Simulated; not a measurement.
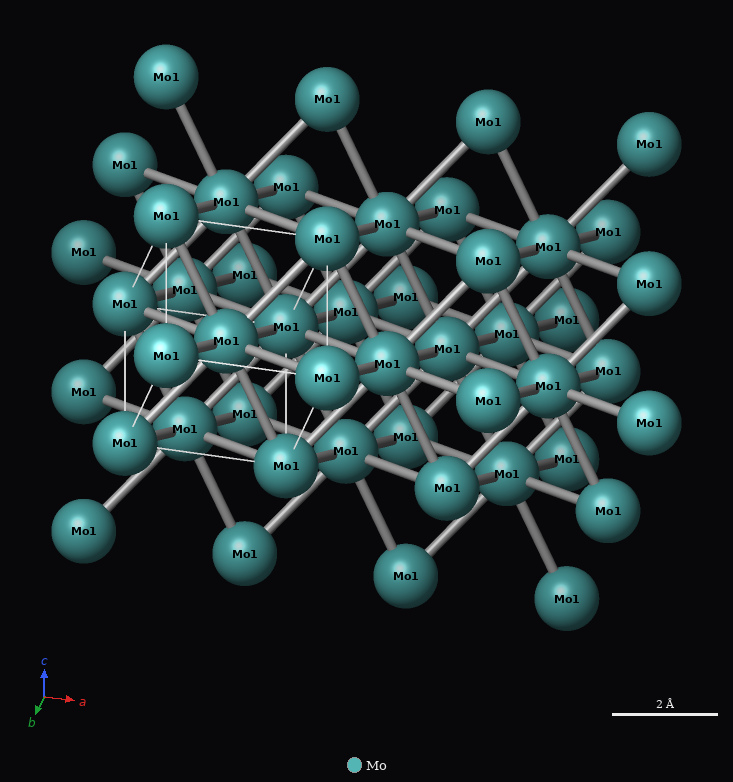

Figure 1. The input geometry of the first run (ball-and-stick view of the cell 2 times as large as that of the calculation, set on its symmetry axes, repeated 3 × 2 × 2, seen at an oblique angle; atoms are numbered from 1 in the order of the input). Near neighbours in the crystal (not all of them lie inside the picture): Mo has 8 Mo at 2.75 Å.

## Two runs on Mo

System: Mo (Im-3m, 1 atom in the cell).
Method of the first run: DFT with r2SCAN, PAW plane waves, no spin polarisation.

The structure derives from an entry of the Crystallography Open Database. Text and figures count atoms from 1; the logs count them from 0 in places.

## The input, the first run
```yaml
crystal:
  lattice:
    - [-1.58932724, 1.58932724, 1.58932724]
    - [1.58932724, -1.58932724, 1.58932724]
    - [1.58932724, 1.58932724, -1.58932724]
  atoms:
    - { symbol: Mo, position: [0.0, 0.0, 0.0] }
  symmetry: { tolerance: 0.0003 }
kpoints:
  mp_grid: { grid: [8, 8, 8], shift: [0, 0, 0] }
magnetization:
  spin_polarized: false
scf:
  occupations: { method: fermi_dirac, width: 0.0238 }
hamiltonian:
  pseudopotentials: { kind: paw }
  xc: r2scan
basis:
  ecutwfc: 500
output:
  forces: true
  stress: true
  eigenvalues: true
```

Launched with:
```bash
dft run input.yaml --threads 1 --pin off --max-ram 2560MiB --backend cpu --events-out ev --progress --plain --runs-dir out
```

Hardware: 1 thread of Arm Neoverse V1, 24 GiB of memory available, shared host.

## Output, shortened to warnings, some set-up lines, iterations and results (the first run)
```
Basis set: ecut = 500 eV, 381 PW (Γ), exchange–correlation on 96×96×96 points (64 copies of the dense FFT grid, shifted against one another)
Symmetry: 48 space group operations
k-points: 29 of 512
Initial density: superposition of atomic densities (neutral atoms: chi_scale 0, normalization atom), corrected by the library's trained network
[...]
SCF iter   1: F=—  HF=-4967.572590 eV  |F-HF|=—  |Δ(HF+E_count)|=         —  Δρ=1.12e-2  dr2=1.83e-2  dr2_τ=2.17e-2  ethr=1.77e-3  ⟨swp⟩=5.9  Hψ=2012  notcnv=0
SCF iter   2: F=—  HF=-4967.570357 eV  |F-HF|=—  |Δ(HF+E_count)|=   2.23e-3  Δρ=3.49e-3  dr2=3.69e-4  dr2_τ=8.09e-4  ethr=1.31e-4  ⟨swp⟩=2.9  Hψ=844  notcnv=0  defer=4
SCF iter   3: F=—  HF=-4967.570663 eV  |F-HF|=—  |Δ(HF+E_count)|=   3.06e-4  Δρ=1.73e-3  dr2=9.95e-5  dr2_τ=2.35e-5  ethr=2.63e-6  ⟨swp⟩=1.2  Hψ=344  notcnv=0  defer=4
SCF iter   4: F=—  HF=-4967.570765 eV  |F-HF|=—  |Δ(HF+E_count)|=   1.02e-4  Δρ=6.76e-5  dr2=3.81e-7  dr2_τ=6.93e-8  ethr=7.10e-7  ⟨swp⟩=3.0  Hψ=540  notcnv=0  defer=4
SCF iter   5: F=-4967.570765 eV  HF=-4967.570765 eV  |F-HF|=2.27e-10  |Δ(HF+E_count)|=   4.66e-8  Δρ=9.27e-6  dr2=8.75e-9  dr2_τ=1.79e-9  ethr=2.72e-9  ⟨swp⟩=2.0  Hψ=473  …
SCF iter   6: F=-4967.570765 eV  HF=-4967.570765 eV  |F-HF|=9.73e-11  |Δ(HF+E_count)|=   2.28e-9  Δρ=1.25e-6  dr2=2.08e-10  dr2_τ=3.14e-11  ethr=6.25e-11  ⟨swp⟩=2.4  Hψ=1103  …
SCF 1 converged in 6 iterations: F = -4967.570765 eV  dr2 = 2.08e-10
SCF converged after 6 iterations
Free energy (F): -4967.570765 eV
Harris-Foulkes:  -4967.570765 eV  (|F-HF|=9.73e-11)
Internal energy: -4967.568947 eV  (E = F + TS)
E sigma→0 (E₀):  -4967.569856 eV
Entropy (-TS):   -0.001818 eV (-1.818 meV/atom)
Fermi energy:    20.289719 eV
--- Per-component energies (eV) ---
  E_band       = -76.711606
  E_kinetic    = 438.578552
  E_local      = -799.752446  (includes V_loc(G=0)·N_el)
  E_nonlocal   = 141.786701
  E_hartree    = 262.804151
  E_xc         = -178.178738
  E_vxc        = -255.735973  (∫ρ·V_xc dr)
  E_paw        = -3216.946443  (= ΣΔE_a)
  E_vpaw       = -144.120871  (= ΣTr[D̂ρ^β])
  E_aug_tail   = 0.000003  (compensation charges beyond the density's cutoff)
  E_vtau       = 16.923688  (kinetic-family band-sum trace: ∫τ·v_τ [+ j·A + Jᵃ·Aᵃ] dr)
  E_ewald      = -1615.639522
  E_core_change = -0.221204  (= ΣΔE_core)
  E_smearing   = -0.001818  (= −TS)
  E_closure    = 0.000000  (closes the sum)
  Σ components = -4967.570765   (vs F -4967.570765, Δ=0.00e0)
--- Forces (eV/Å), atoms counted from 1 ---
  atom   1  Mo    -0.00000000     0.00000000    -0.00000000
  max |Σ_I F_I| component: 4.72e-32 eV/Å
--- Stress (GPa, compression-positive) ---
       -5.581900       0.000000       0.000000
        0.000000      -5.581900      -0.000000
       -0.000000       0.000000      -5.581900
  P = ⅓ Tr σ = -5.5819 GPa (-55.819 kbar)
```

For the second run the input was changed thus:
```diff
-  xc: r2scan
+  xc: revpbe
```

Predict how the results change.

The total energies belong to different methods, so their difference says nothing on which is more stable or more accurate. The pressure goes from −5.58 to −1.24 GPa. The functional changes from r2SCAN to revPBE. The number of SCF iterations is the same.

## Output, shortened to warnings, some set-up lines, iterations and results (the second run)
```
Basis set: ecut = 500 eV, 381 PW (Γ), exchange–correlation on 48×48×48 points (8 copies of the dense FFT grid, shifted against one another)
Symmetry: 48 space group operations
k-points: 29 of 512
Initial density: superposition of atomic densities (neutral atoms: chi_scale 0, normalization atom), corrected by the library's trained network
[...]
SCF iter   1: F=—  HF=-4960.989003 eV  |F-HF|=—  |Δ(HF+E_count)|=         —  Δρ=2.80e-3  dr2=8.35e-4  ethr=1.77e-3  ⟨swp⟩=5.5  Hψ=1924  notcnv=0
SCF iter   2: F=—  HF=-4960.989053 eV  |F-HF|=—  |Δ(HF+E_count)|=   5.09e-5  Δρ=1.36e-3  dr2=1.17e-4  ethr=5.97e-6  ⟨swp⟩=2.9  Hψ=778  notcnv=0
SCF iter   3: F=—  HF=-4960.989080 eV  |F-HF|=—  |Δ(HF+E_count)|=   2.66e-5  Δρ=3.94e-4  dr2=1.39e-5  ethr=8.39e-7  ⟨swp⟩=1.8  Hψ=460  notcnv=0
SCF iter   4: F=—  HF=-4960.989082 eV  |F-HF|=—  |Δ(HF+E_count)|=   1.57e-6  Δρ=4.68e-5  dr2=8.91e-8  ethr=9.93e-8  ⟨swp⟩=2.0  Hψ=376  notcnv=0
SCF iter   5: F=-4960.989082 eV  HF=-4960.989082 eV  |F-HF|=4.00e-9  |Δ(HF+E_count)|=   2.59e-8  Δρ=1.33e-5  dr2=8.60e-9  ethr=6.37e-10  ⟨swp⟩=2.3  Hψ=514  notcnv=0
SCF iter   6: F=-4960.989082 eV  HF=-4960.989082 eV  |F-HF|=1.66e-10  |Δ(HF+E_count)|=   2.52e-9  Δρ=3.63e-6  dr2=4.90e-10  ethr=6.14e-11  ⟨swp⟩=1.5  Hψ=1005  notcnv=0
SCF 1 converged in 6 iterations: F = -4960.989082 eV  dr2 = 4.90e-10
SCF converged after 6 iterations
Free energy (F): -4960.989082 eV
Harris-Foulkes:  -4960.989082 eV  (|F-HF|=1.66e-10)
Internal energy: -4960.987244 eV  (E = F + TS)
E sigma→0 (E₀):  -4960.988163 eV
Entropy (-TS):   -0.001838 eV (-1.838 meV/atom)
Fermi energy:    20.384067 eV
--- Per-component energies (eV) ---
  E_band       = -63.060081
  E_kinetic    = 439.866137
  E_local      = -802.224997  (includes V_loc(G=0)·N_el)
  E_nonlocal   = 141.675267
  E_hartree    = 264.694957
  E_xc         = -183.389362
  E_vxc        = -228.659824  (∫ρ·V_xc dr)
  E_paw        = -3205.904140  (= ΣΔE_a)
  E_vpaw       = -143.106431  (= ΣTr[D̂ρ^β])
  E_aug_tail   = 0.000004  (compensation charges beyond the density's cutoff)
  E_ewald      = -1615.639522
  E_core_change = -0.065588  (= ΣΔE_core)
  E_smearing   = -0.001838  (= −TS)
  E_closure    = 0.000000  (closes the sum)
  Σ components = -4960.989082   (vs F -4960.989082, Δ=0.00e0)
--- Forces (eV/Å), atoms counted from 1 ---
  atom   1  Mo    -0.00000000     0.00000000     0.00000000
  max |Σ_I F_I| component: 8.83e-32 eV/Å
--- Stress (GPa, compression-positive) ---
       -1.236795      -0.000000      -0.000000
        0.000000      -1.236795       0.000000
        0.000000      -0.000000      -1.236795
  P = ⅓ Tr σ = -1.2368 GPa (-12.368 kbar)
```

## The two runs side by side

| quantity | the first run | the second run |
| --- | --- | --- |
| outcome | converged | converged |
| free energy per atom (eV) | −4967.5708 | −4960.9891 |
| energy per atom, smearing taken to zero (eV) | −4967.5699 | −4960.9882 |
| pressure (GPa) | −5.58 | −1.24 |
| largest force (eV/Å) | 0.000 | 0.000 |
| SCF iterations | 6 | 6 |
| irreducible k-points | 29 | 29 |
| plane waves at Γ | 381 | 381 |
| wall time (shared host) | 1.4 s | 0.72 s |

For the first run: The cell is under a tension of 5.6 GPa at this level, so it is not at its volume of zero pressure.
